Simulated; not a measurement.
# Band-structure calculation of BeSe

The run: band-structure calculation of BeSe (F-43m, 2 atoms in the cell). Method and program: DFT PBE, spin-orbit coupling, plane waves, PAW.

The structure derives from an entry of the Crystallography Open Database.

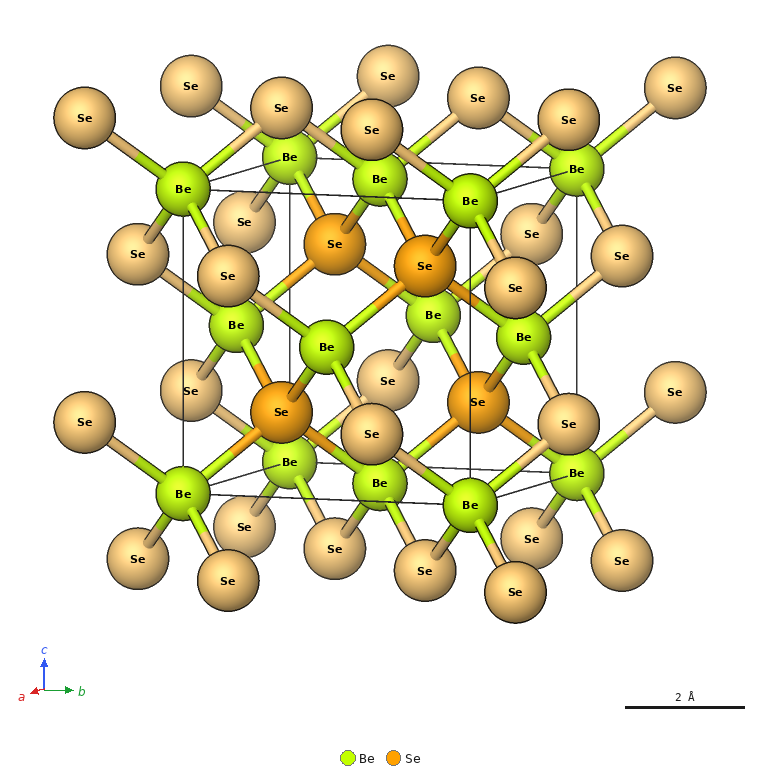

The input geometry (ball-and-stick view of the cell 4 times as large as that of the calculation, set on its symmetry axes, seen slightly off an axis; neighbours outside the cell are drawn fainter).

### Results in brief

- outcome: converged
- space group (tolerance 0.01 Å): F-43m (216)
- electrons treated: 18
- free energy: −5563.5996 eV
- Fermi energy: 8.130 eV
- gap on the k-point mesh: 2.53 eV
- gap on the band path: 2.53 eV
- net moment of the cell: 0.00 μB
- integrated absolute moment: 0.00 μB
- pressure: 0.01 GPa
- largest force (length of the vector): under 0.001 eV/Å
- hardware: 1 thread of Arm Neoverse V2, 24 GiB of memory available, shared host
- wall time: 12 s
- peak memory: 0.39 GiB

### Input file
```yaml
crystal:
  lattice:
    - [0.0, 2.5888345899, 2.5888345899]
    - [2.5888345899, 0.0, 2.5888345899]
    - [2.5888345899, 2.5888345899, 0.0]
  atoms:
    - { symbol: Be, position: [0.0, 0.0, 0.0] }
    - { symbol: Se, position: [0.25, 0.25, 0.25] }
basis:
  ecutwfc: 420
kpoints:
  mp_grid: { grid: [8, 8, 8] }
  band_path:
    path:
      - [[0.0, 0.0, 0.0], [-0.5, -0.5, 0.0], [-0.375, -0.375, 0.25]]
      - [[-0.375, 0.0, 0.375], [0.0, 0.0, 0.0], [0.0, 0.0, 0.5], [-0.5, -0.25, 0.25], [-0.5, -0.5, 0.0]]
    npoints: 10
hamiltonian:
  xc: pbe
scf:
  occupations: { method: gaussian, width: 0.02 }
output:
  forces: true
  stress: true
  eigenvalues: true
  populations: true
  dos: { projected: true, de: 0.02 }
  bader: false
  write_density: true
  write_potential: true
  elf: true
  volumetric_format: npy
magnetization:
  noncollinear: true
  spin_orbit: true
```

Run as:
```bash
dft run input.yaml --threads 1 --pin off --max-ram 2560MiB --backend cpu --events-out ev --progress --plain --runs-dir out
```

### The program's output
```
Engine: dft, aarch64-unknown-linux-gnu
Pseudopotentials: kind: paw_fr
Pseudopotential: Be, paw_fr, valence charge 2, recommended cutoff 420 eV (normal), Be.paw#standard-fr
Pseudopotential: Se, paw_fr, valence charge 16, recommended cutoff 420 eV (normal), Se.paw#standard-fr
Functional definition: PBE
  parameter kappa = 0.804
  parameter beta = 0.06672455060314922
  exchange = pbe_x(kappa = kappa, mu = beta*pi^2/3)
  correlation = pbe_c(beta = beta)
non-collinear run that drives no moment, with spin-orbit: no starting moment large enough to seed its density (crystal.atoms[].spin), no starting occupations that ask for one, no magnetisation constraint and no magnetic field, so the semilocal B_xc is pinned to zero
Crystal: 2 atoms, lattice volume = 34.701 Å³
Basis set: ecut = 420 eV, 645 PW (Γ), exchange–correlation on 50×50×50 points (8 copies of the dense FFT grid, shifted against one another)
Bands: 26, of which v1, the nominal top of the filled ones, is band 18 counted from 1 (17 counted from 0)
Symmetry: 24 space group operations + 24 with time reversal
Magnetic group: BNS 216.75 (UNI 1577), of the structure as read, at distance tolerance 3.3e-5 Å
k-points: 29 of 512 (time reversal used)
Projection manifold: j_resolved (fully-relativistic pseudo-atomic orbitals)
Non-local potential: Be, projectors of the file, l = 0: 2, l = 1: 4, l = 2: 2
Non-local potential: Se, projectors of the file, l = 0: 2, l = 1: 4, l = 2: 6, l = 3: 2
PAW form: soft (Blöchl's): semilocal exchange-correlation on the pseudo side does not see the compensation charge
PAW one-centre angular grid: Be, 110 points (default); XC on 64 Gauss nodes
PAW one-centre angular grid: Se, 590 points (default); XC on 96 Gauss nodes
Initial density: superposition of atomic densities (chi_scale 0.1, normalization cell, long waves kept (reshape's long-wave potential 0.00 eV rms))
Initial wavefunctions: pseudopotential atomic-orbital guess
Functional: x = pbe(κ = 0.804, μ = 0.2195149727645171), c = pbe(β = 0.06672455060314922)
SCF iter   1: F=—  HF=-5563.697849 eV  |F-HF|=—  |Δ(HF+E_count)|=         —  Δρ=3.55e-2  dr2=4.23e-1  dr2_m=0.00e0 (ungated)  ethr=3.10e-3  |M|=0.00e0 ∫|m|=0.00e0 μB  |m|>n=0.0e0 m-floor=0.0e0 τ_xc=0.0e0  β_m=0.30  ⟨swp⟩=8.4  Hψ=5452  notcnv=0
preconditioner: auto → none  [insulator: Δε(μ)=2.624 eV  Ē_g=12.010 eV  σ=0.020 eV  W_gap=1.00  n_scr=14 (ndim 8)  ℏωp=17.8 eV  f_vac=0.000  D(μ)=0.00/eV (n_scr^D=0)  ε∞_Penn≈3.2]
SCF iter   2: F=—  HF=-5563.630115 eV  |F-HF|=—  |Δ(HF+E_count)|=   6.77e-2  Δρ=2.36e-2  dr2=1.73e-1  dr2_m=0.00e0 (ungated)  ethr=2.35e-3  |M|=0.00e0 ∫|m|=0.00e0 μB  |m|>n=0.0e0 m-floor=0.0e0 τ_xc=0.0e0  β_m=0.56  ⟨swp⟩=1.7  Hψ=1058  notcnv=0  defer=66
SCF iter   3: F=—  HF=-5563.599272 eV  |F-HF|=—  |Δ(HF+E_count)|=   3.08e-2  Δρ=2.32e-3  dr2=1.81e-3  dr2_m=0.00e0 (ungated)  ethr=9.62e-4  |M|=0.00e0 ∫|m|=0.00e0 μB  |m|>n=0.0e0 m-floor=0.0e0 τ_xc=0.0e0  β_m=0.60  ⟨swp⟩=2.0  Hψ=964  notcnv=0  defer=86
SCF iter   4: F=—  HF=-5563.599570 eV  |F-HF|=—  |Δ(HF+E_count)|=   2.98e-4  Δρ=1.12e-3  dr2=2.00e-4  dr2_m=0.00e0 (ungated)  ethr=1.01e-5  |M|=0.00e0 ∫|m|=0.00e0 μB  |m|>n=0.0e0 m-floor=0.0e0 τ_xc=0.0e0  β_m=0.61  ⟨swp⟩=3.0  Hψ=1336  notcnv=0  defer=86
SCF iter   5: F=—  HF=-5563.599611 eV  |F-HF|=—  |Δ(HF+E_count)|=   4.10e-5  Δρ=2.30e-4  dr2=8.66e-6  dr2_m=0.00e0 (ungated)  ethr=1.11e-6  |M|=0.00e0 ∫|m|=0.00e0 μB  |m|>n=0.0e0 m-floor=0.0e0 τ_xc=0.0e0  β_m=0.69  ⟨swp⟩=2.8  Hψ=1166  notcnv=0  defer=86
SCF iter   6: F=—  HF=-5563.599616 eV  |F-HF|=—  |Δ(HF+E_count)|=   5.44e-6  Δρ=1.90e-5  dr2=6.78e-8  dr2_m=0.00e0 (ungated)  ethr=5.56e-10  |M|=0.00e0 ∫|m|=0.00e0 μB  |m|>n=0.0e0 m-floor=0.0e0 τ_xc=0.0e0  β_m=0.85  ⟨swp⟩=10.8  Hψ=5643  notcnv=0
SCF iter   7: F=-5563.599617 eV  HF=-5563.599617 eV  |F-HF|=2.86e-10  |Δ(HF+E_count)|=   1.29e-7  Δρ=1.56e-6  dr2=8.57e-10  dr2_m=0.00e0 (ungated)  ethr=3.77e-10  |M|=0.00e0 ∫|m|=0.00e0 μB  |m|>n=0.0e0 m-floor=0.0e0 τ_xc=0.0e0  ⟨swp⟩=5.4  Hψ=3794  notcnv=0
SCF 1 converged in 7 iterations: F = -5563.599617 eV  dr2 = 8.57e-10
  greatest PAW one-centre occupation: 0.999 electrons in one spin orbital (limit 2), on the Se atom at site 1 (counted from 0), in its partial waves of l = 2
NSCF: frozen V_eff on 62 k-points
SCF converged after 7 iterations
Magnetization: |M| = 0.0000 μB,  M = (+0.0000, +0.0000, +0.0000) μB
Absolute magnetization: 0.0000 μB (∫|m|)
  site 0: m = (+0.0000, +0.0000, +0.0000) μB, |m| = 0.0000 μB  (R = 0.92 Å)
  site 1: m = (+0.0000, +0.0000, +0.0000) μB, |m| = 0.0000 μB  (R = 0.92 Å)
Free energy (F): -5563.599617 eV
Harris-Foulkes:  -5563.599617 eV  (|F-HF|=2.86e-10)
Internal energy: -5563.599617 eV  (E = F + TS)
E sigma→0 (E₀):  -5563.599617 eV
Fermi energy:    8.130129 eV
--- Per-component energies (eV) ---
  E_band       = -386.990980
  E_kinetic    = 138.825151
  E_local      = -2540.641452  (includes V_loc(G=0)·N_el)
  E_nonlocal   = -591.625518
  E_hartree    = 1253.631487
  E_xc         = -123.947490
  E_vxc        = -119.014346  (∫ρ·V_xc dr)
  E_paw        = -1970.844445  (= ΣΔE_a)
  E_vpaw       = 218.201875  (= ΣTr[D̂ρ^β])
  E_aug_tail   = -0.000539  (compensation charges beyond the density's cutoff)
  E_ewald      = -1728.996810
  E_smearing   = -0.000000  (= −TS)
  E_closure    = -0.000000  (closes the sum)
  Σ components = -5563.599617   (vs F -5563.599617, Δ=0.00e0)
--- Forces (eV/Å), atoms counted from 1 ---
  atom   1  Be     0.00000000    -0.00000000     0.00000000
  atom   2  Se    -0.00000000    -0.00000000    -0.00000000
  max |Σ_I F_I| component: 3.34e-16 eV/Å
--- Stress (GPa, compression-positive) ---
        0.012444       0.000000      -0.000000
       -0.000000       0.012444       0.000000
       -0.000000       0.000000       0.012444
  P = ⅓ Tr σ = 0.0124 GPa (0.124 kbar)
--- Band table (eV; the first three rows and the last of 29) ---
  k-point 0: bands = ["-40.4504", "-40.4504", "-40.4504", "-40.4504", "-39.5596", "-39.5596", "-39.5561", "-39.5561", "-39.5561", "-39.5561", "-6.9503", "-6.9503", "6.4275", "6.4275", "6.8640", "6.8640", "6.8640", "6.8640", "10.9465", "10.9465", "11.7323", "11.7323", "11.7536", "11.7536", "11.7536", "11.7536"]
  k-point 1: bands = ["-40.4503", "-40.4503", "-40.4503", "-40.4503", "-39.5595", "-39.5595", "-39.5561", "-39.5561", "-39.5560", "-39.5560", "-6.8016", "-6.8016", "5.4009", "5.4009", "6.4051", "6.4051", "6.6538", "6.6539", "11.2244", "11.2244", "12.0708", "12.0708", "12.0978", "12.1010", "12.7833", "12.7833"]
  k-point 2: bands = ["-40.4503", "-40.4503", "-40.4500", "-40.4500", "-39.5592", "-39.5592", "-39.5561", "-39.5561", "-39.5557", "-39.5557", "-6.3981", "-6.3981", "3.3794", "3.3794", "5.9890", "5.9890", "6.2419", "6.2421", "11.1485", "11.1485", "12.6042", "12.6042", "12.6401", "12.6451", "14.9352", "14.9352"]
  k-point 28: bands = ["-40.4499", "-40.4498", "-40.4498", "-40.4497", "-39.5587", "-39.5586", "-39.5557", "-39.5556", "-39.5556", "-39.5556", "-5.1827", "-5.1826", "2.3101", "2.4670", "2.9101", "3.1060", "3.5308", "3.5446", "12.8478", "12.8518", "13.7893", "13.7902", "14.1065", "14.1124", "14.5762", "14.7048"]
--- Löwdin populations: 2 sites ---
  site symbol       q [e]
     0     Be      0.6136
     1     Se     17.0580
  spilling = 0.018244 (of n_electrons = 18.000000)
```

### File populations.tsv
```
# site	symbol	l	j	q
# orbitals = lowdin
# n_electrons = 18.000000
# spilling = 0.018244
0	Be	0_2S	0.5	0.613598
1	Se	0_4S	0.5	1.838145
1	Se	1_4P	0.5	1.750318
1	Se	1_4P	1.5	3.469641
1	Se	2_3D	1.5	3.999957
1	Se	2_3D	2.5	5.999943
```

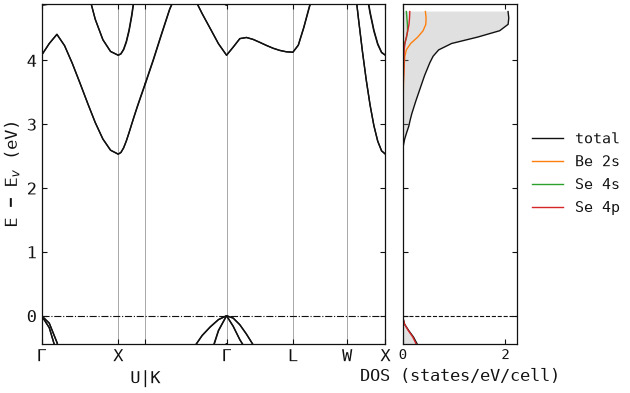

Band structure along Γ–X–U|K–Γ–L–W–X and density of states (projected on Löwdin-orthogonalised atomic shells), with energies from the valence-band top. There is a gap of 2.53 eV on this path, indirect, from Γ to X.

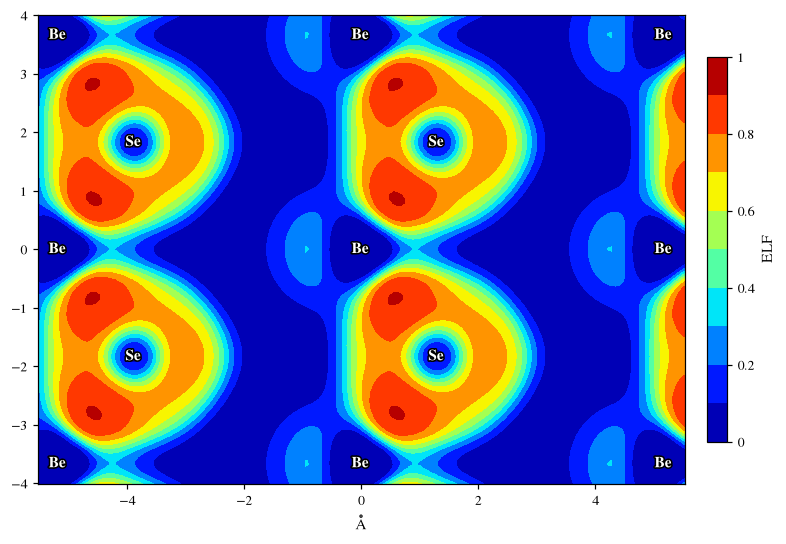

ELF on the (110) plane of the conventional cell. The plane passes through Be and Se nuclei. Be–Se (2.24 Å): the ELF peaks at about 0.90 between the atoms (a polar covalent bond). The plotted fields are those of the smooth pseudo-waves, so they aren't physical inside the PAW spheres.

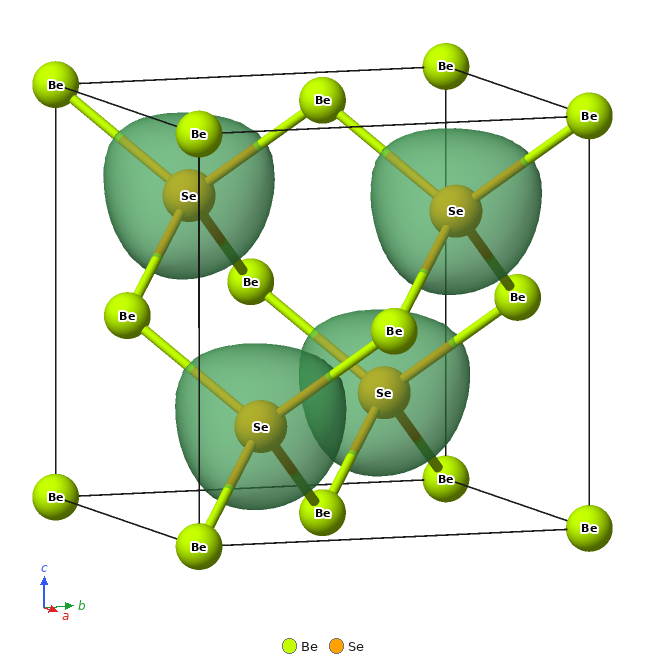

Isosurface of the valence pseudo-density at 0.5 e/Å³ (green), seen slightly off an axis. Sticks mark near contacts. The outline is the cell set on symmetry axes. At this value the density breaks into separate islands; it holds about 75 % of the electrons treated as valence. It is pinched off along the Be–Se (2.24 Å) contacts. On the grid the lowest density along these lines, outside the cores, is 0.37 e/Å³ (Be–Se, 2.24 Å).
